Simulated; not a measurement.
Given this structure:

```
P Al
1.0
     3.86812    0.00000    0.00000
     0.00000    3.86812    0.00000
     0.00000    0.00000   27.30828
P Al
5 5
Direct
  0.00000 0.50000 0.27483
  0.50000 0.00000 0.37413
  0.00000 0.50000 0.47396
  0.50000 0.00000 0.57415
  0.00000 0.50000 0.67436
  0.50000 0.50000 0.32290
  0.00000 0.00000 0.42295
  0.50000 0.50000 0.52328
  0.00000 0.00000 0.62342
  0.50000 0.50000 0.72517
```

Describe what this structure looks like.

Its composition is AlP. Content of the cell: 5 Al, 5 P (Z = 5). Taking every contact within bonding distance, one finds Al 2 to 4 (mean 3.6) and P 2 to 4 (mean 3.6). The contacts within bonding distance build AlP layers parallel to (001).

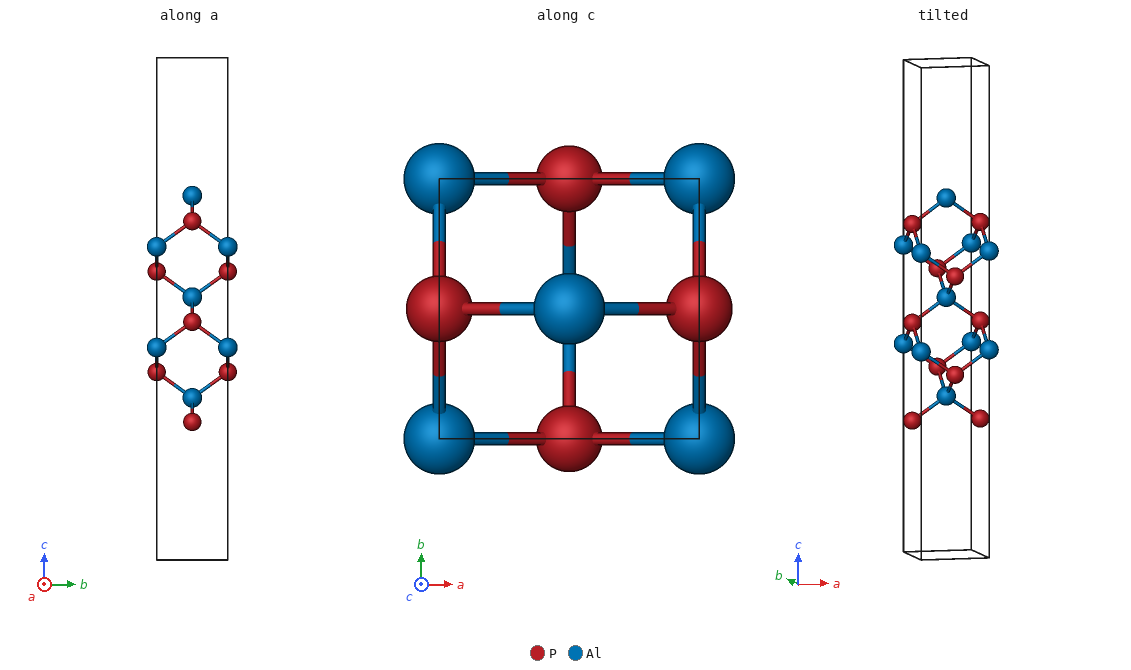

An orthographic ball-and-stick view of the structure, along the a axis, along the c axis and slightly off an axis. The wireframe shows the simulation cell. Colours: aluminium blue, phosphorus red.

Its origin is a structure based on an entry of the Crystallography Open Database, from which, or from its relaxed cell, a slab was cut. The atoms were relaxed in a fixed cell with DFT PBEsol, scalar-relativistic, plane waves, PAW.

Cost: a run of the PBEsol relaxation behind this (10 atoms in its input) took 87 s of wall time on one thread of Arm Neoverse V1, with a peak memory of 0.54 GiB. Launch command: `dft run input.yaml --threads 1 --pin off --max-ram 2560MiB --backend cpu --events-out ev --progress --plain --runs-dir out`. The host was shared with other jobs. The program was a development build.
